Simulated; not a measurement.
# BaBiO3: a trial structure relaxed, part 2 of 3

Where does BaBiO3 go from the start given, structure reported for this formula (C2/m, No. 12)?

DFT PBEsol, scalar-relativistic, plane waves, PAW. Earlier steps stand in the parts before.

## 3. Full relaxation

The input, input.yaml:

```yaml
crystal:
  lattice:
    - [5.3102800018, -3.0661, 0.0]
    - [5.3102800018, 3.0661, 0.0]
    - [-3.5818286711, 0.0, 5.0423552903]
  atoms:
    - { symbol: Ba, position: [0.249, 0.249, 0.7456] }
    - { symbol: Ba, position: [0.751, 0.751, 0.2544] }
    - { symbol: Bi, position: [0.0, 0.0, 0.0] }
    - { symbol: Bi, position: [0.5, 0.5, 0.5] }
    - { symbol: O, position: [0.2611, 0.2611, 0.1947] }
    - { symbol: O, position: [0.7389, 0.7389, 0.8053] }
    - { symbol: O, position: [0.70653, 0.22253, 0.70223] }
    - { symbol: O, position: [0.77747, 0.29347, 0.29777] }
    - { symbol: O, position: [0.29347, 0.77747, 0.29777] }
    - { symbol: O, position: [0.22253, 0.70653, 0.70223] }
basis:
  ecutwfc: 420
kpoints:
  mp_grid: { grid: [8, 8, 8] }
hamiltonian:
  xc: pbesol
scf:
  occupations: { method: gaussian, width: 0.01 }
output:
  forces: true
  stress: true
  eigenvalues: true
relax:
  adjacent_minimum: "off"
  f_tol: 0.01
  max_steps: 80
  cell: { stress_tol: 0.05 }
```

Run with:

```
> dft run input.yaml --threads 1 --pin off --max-ram 2560MiB --backend cpu --events-out ev --progress --plain --runs-dir out
```

Standard output:

```text
Warning: RAYON_NUM_THREADS=1 ignored (pool sized by the plan → 1); use --threads N
Engine: dft, x86_64-unknown-linux-gnu
Pseudopotentials: kind: paw
Pseudopotential: Ba, paw, valence charge 10, recommended cutoff 420 eV (normal), Ba.paw
Pseudopotential: Bi, paw, valence charge 15, recommended cutoff 420 eV (normal), Bi.paw
Pseudopotential: O, paw, valence charge 6, recommended cutoff 420 eV (normal), O.paw
Functional definition: PBEsol
  exchange = pbesol_x
  correlation = pbesol_c
Crystal: 10 atoms, lattice volume = 164.198 Å³
Basis set: ecut = 420 eV, 3187 PW (Γ), exchange–correlation on 90×90×90 points (8 copies of the dense FFT grid, shifted against one another)
Bands: 53, of which v1, the nominal top of the filled ones, is band 43 counted from 1 (42 counted from 0)
Symmetry: 4 space group operations
Space group: C2/m (ITA 12), of the structure as read, at distance tolerance 5.5e-5 Å
k-points: 150 of 512
Non-local potential: Ba, projectors of the file, l = 0: 3, l = 1: 2, l = 2: 2, l = 3: 2
Non-local potential: Bi, projectors of the file, l = 0: 2, l = 1: 2, l = 2: 2, l = 3: 2
Non-local potential: O, projectors of the file, l = 0: 2, l = 1: 2, l = 2: 1
PAW form: soft (Blöchl's): semilocal exchange-correlation on the pseudo side does not see the compensation charge
PAW frozen core: Ba, regenerated for the run's functional, and the local potential with it (the file was generated under x = pbe(κ = 0.804, μ = 0.2195149727645171), c = pbe(β = 0.06672455060314922))
PAW frozen core: Bi, regenerated for the run's functional, and the local potential with it (the file was generated under x = pbe(κ = 0.804, μ = 0.2195149727645171), c = pbe(β = 0.06672455060314922))
PAW frozen core: O, regenerated for the run's functional, and the local potential with it (the file was generated under x = pbe(κ = 0.804, μ = 0.2195149727645171), c = pbe(β = 0.06672455060314922))
PAW one-centre angular grid: Ba, 194 points (default); XC on 64 Gauss nodes
PAW one-centre angular grid: Bi, 590 points (default); XC on 64 Gauss nodes
PAW one-centre angular grid: O, 110 points (default); XC on 64 Gauss nodes
Initial density: superposition of atomic densities (neutral atoms: chi_scale 0, normalization atom), corrected by the library's trained network
Initial wavefunctions: pseudopotential atomic-orbital guess
Functional: x = pbesol(κ = 0.804, μ = 0.12345679012345678), c = pbesol(β = 0.046)
SCF iter   1: F=—  HF=-39577.920242 eV  |F-HF|=—  |Δ(HF+E_count)|=         —  Δρ=1.38e-2  dr2=2.69e-1  ethr=1.77e-3  ⟨swp⟩=8.4  Hψ=38484  notcnv=0  defer=26
preconditioner: auto → Resta (q_TF=auto, 2.450 Å⁻¹)  ε∞=3.5  [insulator: Δε(μ)=0.108 eV  Ē_g=16.831 eV  σ=0.010 eV  W_gap=1.00  n_scr=50 (ndim 8)  ℏωp=26.9 eV  f_vac=0.001  D(μ)=0.00/eV (n_scr^D=0)  ε∞_Penn≈3.5]
SCF iter   2: F=—  HF=-39577.853541 eV  |F-HF|=—  |Δ(HF+E_count)|=   6.67e-2  Δρ=3.21e-3  dr2=1.93e-2  ethr=3.13e-4  ⟨swp⟩=2.1  Hψ=12514  notcnv=0  defer=656
SCF iter   3: F=—  HF=-39577.849977 eV  |F-HF|=—  |Δ(HF+E_count)|=   3.56e-3  Δρ=8.67e-4  dr2=7.86e-4  ethr=2.25e-5  ⟨swp⟩=2.9  Hψ=11026  notcnv=0  defer=656
SCF iter   4: F=—  HF=-39577.850088 eV  |F-HF|=—  |Δ(HF+E_count)|=   1.12e-4  Δρ=1.78e-4  dr2=7.27e-5  ethr=9.14e-7  ⟨swp⟩=2.6  Hψ=12023  notcnv=0  defer=656
SCF iter   5: F=—  HF=-39577.850144 eV  |F-HF|=—  |Δ(HF+E_count)|=   5.57e-5  Δρ=3.74e-5  dr2=2.37e-6  ethr=8.45e-8  ⟨swp⟩=2.1  Hψ=11404  notcnv=0  defer=656
SCF iter   6: F=—  HF=-39577.850144 eV  |F-HF|=—  |Δ(HF+E_count)|=   3.06e-7  Δρ=8.88e-6  dr2=1.14e-7  ethr=2.75e-9  ⟨swp⟩=2.0  Hψ=11326  notcnv=0  defer=656
SCF iter   7: F=-39577.850144 eV  HF=-39577.850144 eV  |F-HF|=8.37e-10  |Δ(HF+E_count)|=   1.26e-9  Δρ=2.18e-6  dr2=6.12e-9  ethr=1.16e-10  ⟨swp⟩=13.2  Hψ=44256  notcnv=0
SCF 1 converged in 7 iterations: F = -39577.850144 eV  dr2 = 6.12e-9
relax step   1: F+E_penalty+E_count = -39577.85014443 eV  Δ(F+E_penalty+E_count) = +0.000e0 eV  max|allowed force component| = 3.127e-1 eV/Å  Δτ_max = 0.0000 Å  P = +0.046 GPa  Ω = 164.198 Å³  (7 SCF iters, dr2 threshold 1.00e-7 eV, accepted)
Crystal: 10 atoms, lattice volume = 162.016 Å³
Basis set: ecut = 420 eV, 3145 PW (Γ), exchange–correlation on 90×90×90 points (8 copies of the dense FFT grid, shifted against one another)
Initial density: handed on by an earlier stage of this run
Initial wavefunctions: those handed on with the density
iter 1 solved again at ethr=1.79e-4 eV; its pass at ethr=3.10e-3 eV (dr2=1.54e-1 eV) is discarded
SCF iter   1: F=—  HF=-39577.923496 eV  |F-HF|=—  |Δ(HF+E_count)|=         —  Δρ=1.03e-2  dr2=1.56e-1  ethr=1.79e-4  ⟨swp⟩=3.3  Hψ=39207  notcnv=0
preconditioner: auto → Resta (q_TF=auto, 2.455 Å⁻¹)  ε∞=3.6  [insulator: Δε(μ)=0.033 eV  Ē_g=16.934 eV  σ=0.010 eV  W_gap=0.98  n_scr=50 (ndim 8)  ℏωp=27.1 eV  f_vac=0.001  D(μ)=0.05/eV (n_scr^D=0)  ε∞_Penn≈3.6]
SCF iter   2: F=—  HF=-39577.891413 eV  |F-HF|=—  |Δ(HF+E_count)|=   3.21e-2  Δρ=4.61e-3  dr2=3.46e-2  ethr=1.79e-4  ⟨swp⟩=3.4  Hψ=11000  notcnv=0
SCF iter   3: F=—  HF=-39577.883109 eV  |F-HF|=—  |Δ(HF+E_count)|=   8.30e-3  Δρ=6.54e-4  dr2=7.84e-4  ethr=4.03e-5  ⟨swp⟩=4.5  Hψ=15439  notcnv=0  defer=1
SCF iter   4: F=—  HF=-39577.883122 eV  |F-HF|=—  |Δ(HF+E_count)|=   1.27e-5  Δρ=1.79e-4  dr2=5.29e-5  ethr=9.11e-7  ⟨swp⟩=2.4  Hψ=12075  notcnv=0  defer=9
SCF iter   5: F=—  HF=-39577.883127 eV  |F-HF|=—  |Δ(HF+E_count)|=   5.47e-6  Δρ=5.56e-5  dr2=3.39e-6  ethr=6.15e-8  ⟨swp⟩=2.1  Hψ=12259  notcnv=0  defer=9
SCF iter   6: F=-39577.883129 eV  HF=-39577.883128 eV  |F-HF|=6.49e-8  |Δ(HF+E_count)|=   1.25e-6  Δρ=1.29e-5  dr2=1.89e-7  ethr=1.16e-9  ⟨swp⟩=9.1  Hψ=45587  notcnv=0
SCF 2 converged in 6 iterations: F = -39577.883129 eV  dr2 = 1.89e-7
relax step   2: F+E_penalty+E_count = -39577.88312856 eV  Δ(F+E_penalty+E_count) = -3.298e-2 eV  max|allowed force component| = 3.031e-1 eV/Å  Δτ_max = 0.0778 Å  P = +1.472 GPa  Ω = 162.016 Å³  energy of the carried Pulay correction = +6.843e-3 eV  (6 SCF iters, dr2 threshold 1.00e-6 eV, accepted)
Crystal: 10 atoms, lattice volume = 162.486 Å³
Basis set: ecut = 420 eV, 3161 PW (Γ), exchange–correlation on 90×90×90 points (8 copies of the dense FFT grid, shifted against one another)
iter 1 solved again at ethr=8.46e-5 eV; its pass at ethr=3.10e-3 eV (dr2=7.27e-2 eV) is discarded
SCF iter   1: F=—  HF=-39577.912460 eV  |F-HF|=—  |Δ(HF+E_count)|=         —  Δρ=6.87e-3  dr2=7.38e-2  ethr=8.46e-5  ⟨swp⟩=3.9  Hψ=35051  notcnv=0  defer=1
preconditioner: auto → Resta (q_TF=auto, 2.454 Å⁻¹)  ε∞=3.6  [insulator: Δε(μ)=0.068 eV  Ē_g=16.916 eV  σ=0.010 eV  W_gap=0.50  n_scr=50 (ndim 8)  ℏωp=27.0 eV  f_vac=0.001  D(μ)=0.44/eV (n_scr^D=0)  ε∞_Penn≈3.6]
SCF iter   2: F=—  HF=-39577.897112 eV  |F-HF|=—  |Δ(HF+E_count)|=   1.53e-2  Δρ=2.92e-3  dr2=1.33e-2  ethr=8.46e-5  ⟨swp⟩=4.2  Hψ=13875  notcnv=0  defer=3
SCF iter   3: F=—  HF=-39577.894005 eV  |F-HF|=—  |Δ(HF+E_count)|=   3.11e-3  Δρ=4.78e-4  dr2=3.58e-4  ethr=1.55e-5  ⟨swp⟩=4.0  Hψ=14797  notcnv=0  defer=7
SCF iter   4: F=—  HF=-39577.894039 eV  |F-HF|=—  |Δ(HF+E_count)|=   3.35e-5  Δρ=1.22e-4  dr2=2.68e-5  ethr=4.16e-7  ⟨swp⟩=2.8  Hψ=14244  notcnv=0  defer=8
SCF iter   5: F=—  HF=-39577.894038 eV  |F-HF|=—  |Δ(HF+E_count)|=   2.57e-7  Δρ=3.37e-5  dr2=1.61e-6  ethr=3.12e-8  ⟨swp⟩=2.0  Hψ=11148  notcnv=0  defer=8
SCF iter   6: F=-39577.894039 eV  HF=-39577.894039 eV  |F-HF|=4.50e-8  |Δ(HF+E_count)|=   3.58e-7  Δρ=1.12e-5  dr2=1.62e-7  ethr=1.16e-9  ⟨swp⟩=8.8  Hψ=40686  notcnv=0
SCF 3 converged in 6 iterations: F = -39577.894039 eV  dr2 = 1.62e-7
relax step   3: F+E_penalty+E_count = -39577.89403863 eV  Δ(F+E_penalty+E_count) = -1.091e-2 eV  max|allowed force component| = 1.350e-1 eV/Å  Δτ_max = 0.0523 Å  P = +0.914 GPa  Ω = 162.486 Å³  energy of the carried Pulay correction = +5.362e-3 eV  (6 SCF iters, dr2 threshold 1.00e-6 eV, accepted)
[... 12 lines left out ...]
relax step   4: F+E_penalty+E_count = -39577.88274477 eV  Δ(F+E_penalty+E_count) = +1.129e-2 eV  max|allowed force component| = 2.696e-1 eV/Å  Δτ_max = 0.0727 Å  P = -0.091 GPa  Ω = 164.094 Å³  energy of the carried Pulay correction = +3.247e-4 eV  (6 SCF iters, dr2 threshold 1.00e-6 eV, rejected (line search))
[... 13 lines left out ...]
relax step   5: F+E_penalty+E_count = -39577.90566605 eV  Δ(F+E_penalty+E_count) = -1.163e-2 eV  max|allowed force component| = 5.368e-2 eV/Å  Δτ_max = 0.0286 Å  P = +0.060 GPa  Ω = 163.647 Å³  energy of the carried Pulay correction = +1.717e-3 eV  (8 SCF iters, accepted)
[... 12 lines left out ...]
relax step   6: F+E_penalty+E_count = -39577.90626843 eV  Δ(F+E_penalty+E_count) = -6.024e-4 eV  max|allowed force component| = 1.211e-2 eV/Å  Δτ_max = 0.0074 Å  P = +0.032 GPa  Ω = 163.656 Å³  energy of the carried Pulay correction = +1.691e-3 eV  (6 SCF iters, dr2 threshold 1.80e-7 eV, accepted)
[... 11 lines left out ...]
relax step   7: F+E_penalty+E_count = -39577.90623272 eV  Δ(F+E_penalty+E_count) = +3.571e-5 eV  max|allowed force component| = 2.195e-3 eV/Å  Δτ_max = 0.0021 Å  P = -0.006 GPa  Ω = 163.691 Å³  energy of the carried Pulay correction = +1.581e-3 eV  (6 SCF iters, dr2 threshold 9.16e-9 eV, accepted)
Initial wavefunctions: pseudopotential atomic-orbital guess (no wavefunctions were taken with the density)
iter 1 solved again at ethr=6.33e-7 eV; its pass at ethr=3.10e-3 eV (dr2=5.44e-4 eV) is discarded
SCF iter   1: F=—  HF=-39577.904624 eV  |F-HF|=—  |Δ(HF+E_count)|=         —  Δρ=2.81e-5  dr2=1.85e-7  ethr=6.33e-7  ⟨swp⟩=4.6  Hψ=59699  notcnv=0
eigensolver tolerance schedule: the retry pair's looser diagonalisation over-reported the residual by 2945.55 of it (diagonalisation noise at 1.51 of the residual, at the tolerance the schedule requests for it); recorded, not acted on — ethr = c·dr2/N_el stays at c = 1.0e-1
preconditioner: auto → Resta (q_TF=auto, 2.451 Å⁻¹)  ε∞=3.5  [insulator: Δε(μ)=0.046 eV  Ē_g=16.898 eV  σ=0.010 eV  W_gap=1.00  n_scr=50 (ndim 8)  ℏωp=26.9 eV  f_vac=0.001  D(μ)=0.00/eV (n_scr^D=0)  ε∞_Penn≈3.5]
SCF iter   2: F=—  HF=-39577.904760 eV  |F-HF|=—  |Δ(HF+E_count)|=   1.36e-4  Δρ=1.36e-5  dr2=3.85e-8  ethr=2.15e-10  ⟨swp⟩=3.1  Hψ=20289  notcnv=0
SCF iter   3: F=—  HF=-39577.904760 eV  |F-HF|=—  |Δ(HF+E_count)|=   1.04e-7  Δρ=2.74e-6  dr2=1.45e-9  ethr=4.48e-11  ⟨swp⟩=2.0  Hψ=10582  notcnv=0
iter 4 did not close the SCF: its close was put off for the readings that it lacked (scf_convergence_deferred on its scf_iter line)
SCF iter   4: F=-39577.904760 eV  HF=-39577.904760 eV  |F-HF|=0.00e0  |Δ(HF+E_count)|=   4.89e-9  Δρ=2.05e-7  dr2=3.00e-11  ethr=1.68e-12  ⟨swp⟩=2.0  Hψ=12557  notcnv=0
iter 5 did not close the SCF: its close was put off for the readings that it lacked (scf_convergence_deferred on its scf_iter line)
SCF iter   5: F=-39577.904760 eV  HF=-39577.904760 eV  |F-HF|=0.00e0  |Δ(HF+E_count)|=  1.46e-11  Δρ=2.50e-8  dr2=6.63e-13  ethr=1.00e-12  ⟨swp⟩=1.0  Hψ=7950  notcnv=0
iter 6 did not close the SCF: its close was put off for the readings that it lacked (scf_convergence_deferred on its scf_iter line)
SCF iter   6: F=-39577.904760 eV  HF=-39577.904760 eV  |F-HF|=7.28e-12  |Δ(HF+E_count)|=  7.28e-12  Δρ=6.89e-9  dr2=6.57e-14  ethr=1.00e-12  ⟨swp⟩=1.0  Hψ=7950  notcnv=0
iter 7 did not close the SCF: its close was put off for the readings that it lacked (scf_convergence_deferred on its scf_iter line)
SCF iter   7: F=-39577.904760 eV  HF=-39577.904760 eV  |F-HF|=0.00e0  |Δ(HF+E_count)|=    0.00e0  Δρ=1.58e-9  dr2=4.51e-15  ethr=1.00e-12  ⟨swp⟩=1.0  Hψ=7950  notcnv=0
SCF iter   8: F=-39577.904760 eV  HF=-39577.904760 eV  |F-HF|=0.00e0  |Δ(HF+E_count)|=    0.00e0  Δρ=3.48e-10  dr2=2.72e-16  ethr=1.00e-12  ⟨swp⟩=2.0  Hψ=17454  notcnv=0
SCF 8 converged in 8 iterations: F = -39577.904760 eV  dr2 = 2.72e-16
relax step   8: F+E_penalty+E_count = -39577.90476049 eV  Δ(F+E_penalty+E_count) = +1.472e-3 eV  max|allowed force component| = 2.178e-3 eV/Å  Δτ_max = 0.0000 Å  P = -0.019 GPa  Ω = 163.691 Å³  stress off target by 2.84e-2 GPa  SCF on the basis re-selected at this cell (its energy is not comparable with the rows above)  (8 SCF iters)
basis re-selected at this cell: Δ(F+E_penalty+E_count) = +1.472e-3 eV, ΔP = -0.013 GPa vs the last step (what re-selecting the basis moved, of the pressure what is left beyond the Pulay correction that the steps carried, after the strain that the cell walked since its last selection, with what the two solves' SCF thresholds leave and, on support functions, any second-order correction that the steps lacked; it is no measure of the basis error at this ecutwfc). This SCF's stress stands 2.84e-2 GPa from its target on what of the cell is left free (relax.cell.stress_tol is 5.00e-2 GPa) and its largest allowed force component is 2.18e-3 eV/Å (relax.f_tol is 1.00e-2 eV/Å): within both
SCF converged after 8 iterations
Free energy (F): -39577.904760 eV
Harris-Foulkes:  -39577.904760 eV  (|F-HF|=0.00e0)
Internal energy: -39577.904760 eV  (E = F + TS)
E sigma→0 (E₀):  -39577.904760 eV
Entropy (-TS):   -0.000000 eV (-0.000 meV/atom)
Fermi energy:    10.156344 eV
--- Per-component energies (eV) ---
  E_band       = -160.396377
  E_kinetic    = 1989.027717
  E_local      = -5539.730884  (includes V_loc(G=0)·N_el)
  E_nonlocal   = 1545.756660
  E_hartree    = 1918.993846
  E_xc         = -1072.492933
  E_vxc        = -1122.255531  (∫ρ·V_xc dr)
  E_paw        = -32219.665797  (= ΣΔE_a)
  E_vpaw       = -871.195321  (= ΣTr[D̂ρ^β])
  E_aug_tail   = 0.013290  (compensation charges beyond the density's cutoff)
  E_ewald      = -6200.500758
  E_core_change = 0.694098  (= ΣΔE_core)
  E_smearing   = -0.000000  (= −TS)
  E_closure    = -0.000000  (closes the sum)
  Σ components = -39577.904760   (vs F -39577.904760, Δ=0.00e0)
--- Forces (eV/Å), atoms counted from 1 ---
  atom   1  Ba     0.00053554     0.00000000     0.00217850
  atom   2  Ba    -0.00053554    -0.00000000    -0.00217850
  atom   3  Bi     0.00000000     0.00000000     0.00000000
  atom   4  Bi     0.00000000     0.00000000     0.00000000
  atom   5  O     -0.00071379    -0.00000000    -0.00022516
  atom   6  O      0.00071379     0.00000000     0.00022516
  atom   7  O     -0.00087306     0.00022153    -0.00015469
  atom   8  O      0.00087306     0.00022153     0.00015469
  atom   9  O      0.00087306    -0.00022153     0.00015469
  atom  10  O     -0.00087306    -0.00022153    -0.00015469
  max |Σ_I F_I| component: 1.08e-19 eV/Å
--- Stress (GPa, compression-positive) ---
       -0.026929       0.000000      -0.004398
        0.000000      -0.016088       0.000000
       -0.004398       0.000000      -0.015371
  P = ⅓ Tr σ = -0.0195 GPa (-0.195 kbar)
--- Band table (eV; the first three rows and the last of 150) ---
  k-point 0: bands = ["-16.0098", "-15.9034", "-12.8152", "-12.7991", "-12.3640", "-12.3624", "-12.3527", "-12.3350", "-12.3232", "-12.2223", "-12.2219", "-12.2062", "-8.5115", "-7.3258", "-7.2112", "-7.1758", "-6.1452", "-6.1286", "-1.8005", "-1.5677", "-1.3619", "-1.2556", "-1.2277", "-1.2107", "-1.1351", "3.3951", "4.3737", "4.5497", "4.5885", "7.4879", "7.5064", "7.5282", "7.6861", "7.8062", "8.0093", "8.0281", "8.0862", "8.2677", "8.3134", "8.3745", "8.4347", "8.5830", "8.8047", "12.5973", "12.8826", "13.0422", "13.1208", "13.8751", "14.7855", "15.2263", "15.9863", "16.3032", "16.3548"]
  k-point 1: bands = ["-16.0050", "-15.9068", "-12.8101", "-12.7934", "-12.3639", "-12.3625", "-12.3529", "-12.3419", "-12.3295", "-12.2225", "-12.2218", "-12.2064", "-8.4978", "-7.3734", "-7.1779", "-7.1675", "-6.1719", "-6.1705", "-1.7013", "-1.5437", "-1.3588", "-1.2345", "-1.2058", "-1.1465", "-1.1110", "2.7477", "4.5821", "4.6770", "5.0308", "7.2676", "7.4583", "7.4858", "7.5526", "7.7070", "7.9388", "8.0134", "8.0647", "8.1626", "8.2983", "8.3712", "8.4712", "8.5575", "8.8748", "12.3479", "12.8299", "13.1027", "13.7325", "14.0017", "14.9109", "15.3518", "16.0102", "16.3695", "16.3757"]
  k-point 2: bands = ["-15.9922", "-15.9166", "-12.7973", "-12.7790", "-12.3658", "-12.3635", "-12.3570", "-12.3564", "-12.3421", "-12.2228", "-12.2216", "-12.2067", "-8.4532", "-7.5426", "-7.0892", "-7.0835", "-6.2900", "-6.2427", "-1.5070", "-1.4540", "-1.3405", "-1.1640", "-1.1611", "-1.0649", "-0.9359", "1.8029", "4.8349", "4.9336", "5.7866", "6.8590", "7.0311", "7.2168", "7.4692", "7.5709", "7.8389", "7.8597", "8.0427", "8.1140", "8.3098", "8.3708", "8.4738", "8.4978", "8.9633", "11.5072", "13.4407", "13.6602", "14.3136", "14.4142", "15.2047", "15.6144", "16.1165", "16.3753", "16.5152"]
  k-point 149: bands = ["-15.9590", "-15.9445", "-12.7748", "-12.7608", "-12.3913", "-12.3758", "-12.3612", "-12.3599", "-12.3472", "-12.2230", "-12.2222", "-12.2066", "-8.3203", "-7.8642", "-6.9609", "-6.8003", "-6.5283", "-6.4359", "-1.4112", "-1.3112", "-1.1378", "-1.1127", "-1.0311", "-0.9904", "-0.0561", "0.2429", "5.5567", "5.6612", "5.9660", "6.1371", "6.4933", "6.5182", "7.4619", "7.5908", "7.6102", "7.6355", "8.1677", "8.1916", "8.2618", "8.2706", "8.3527", "8.6272", "9.2175", "10.2096", "14.3573", "14.6956", "14.8779", "15.5372", "15.6564", "16.0078", "16.0909", "16.3479", "16.4492"]
--- Relaxed structure (7 steps of the walk, 6 accepted, 1 SCFs on fresh bases) ---
  F+E_penalty+E_count = -39577.90476049 eV   max|allowed force component| = 2.178e-3 eV/Å   (the final SCF, on the basis selected at the relaxed cell)
  cell:  # Å, volume = 163.6911 Å³
    - [5.29375574595768, -3.062370821054559, -0.0009603709892902236]
    - [5.29375574595768, 3.062370821054559, -0.0009603709892902219]
    - [-3.5715948375568165, 1.53672095748898e-18, 5.049276066231519]
  atoms:
    - { symbol: Ba, position: [0.24870579609365726, 0.24870579609365726, 0.7398022863515317] }
    - { symbol: Ba, position: [0.7512942039063427, 0.7512942039063427, 0.2601977136484688] }
    - { symbol: Bi, position: [7.129112975721773e-20, 1.6499765456353804e-19, 6.880607875109089e-20] }
    - { symbol: Bi, position: [0.5, 0.5, 0.5000000000000001] }
    - { symbol: O, position: [0.2597836190452158, 0.2597836190452158, 0.17983997143854785] }
    - { symbol: O, position: [0.7402163809547841, 0.7402163809547841, 0.8201600285614524] }
    - { symbol: O, position: [0.6986330090317319, 0.21153322531174834, 0.6943334585310444] }
    - { symbol: O, position: [0.7884667746882519, 0.30136699096826824, 0.3056665414689559] }
    - { symbol: O, position: [0.30136699096826824, 0.7884667746882519, 0.3056665414689559] }
    - { symbol: O, position: [0.21153322531174834, 0.6986330090317319, 0.6943334585310444] }
```

Wall time 11 min (1 thread of Intel Xeon Platinum 8259CL at 2.50GHz (Skylake/Cascade Lake), shared host); peak memory 1.1 GiB.

The steps of the relaxation:

| step | energy from step 1 (eV/cell) | largest force component (eV/Å) | pressure (GPa) | volume (Å³) |
| --- | --- | --- | --- | --- |
| 1 | 0.0000 | 0.3127 | 0.05 | 164.20 |
| 2 | -0.0330 | 0.3031 | 1.47 | 162.02 |
| 3 | -0.0439 | 0.1350 | 0.91 | 162.49 |
| 4 | -0.0326 | 0.2696 | -0.09 | 164.09 |
| 5 | -0.0555 | 0.0537 | 0.06 | 163.65 |
| 6 | -0.0561 | 0.0121 | 0.03 | 163.66 |
| 7 | -0.0561 | 0.0022 | -0.01 | 163.69 |
| 8 | -0.0546 | 0.0022 | -0.02 | 163.69 |

Step 1 is the start. Step 8 repeats the geometry before it on a plane-wave basis chosen anew for that cell, so its energy need not be comparable with the rows above. Step 4 was tried and not accepted.

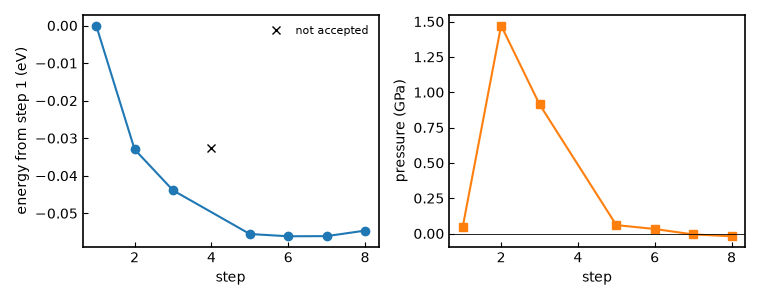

Energy and pressure along the relaxation.

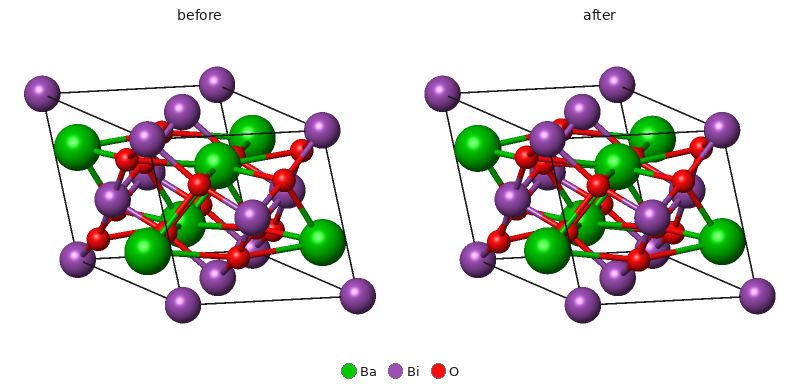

Before and after, at one scale. The change is too small to see at this scale.

Lengths and angles in the start's conventional setting:

|  | before | after | change |
| --- | --- | --- | --- |
| a (Å) | 10.621 | 10.588 | -0.3 % |
| b (Å) | 6.132 | 6.125 | -0.1 % |
| c (Å) | 6.185 | 6.185 | 0.0 % |
| β (°) | 125.39 | 125.28 | -0.1 % |
| volume (Å³/atom) | 16.42 | 16.37 | -0.3 % |
| shortest distance (Å) | 2.110 | 2.135 | +1.1 % |
| space group (0.01 Å) | C2/m | C2/m | same |

Forces and stress were held to the start's 4 operations: a distortion of lower symmetry was not tested.

[end of part 2 of 3]
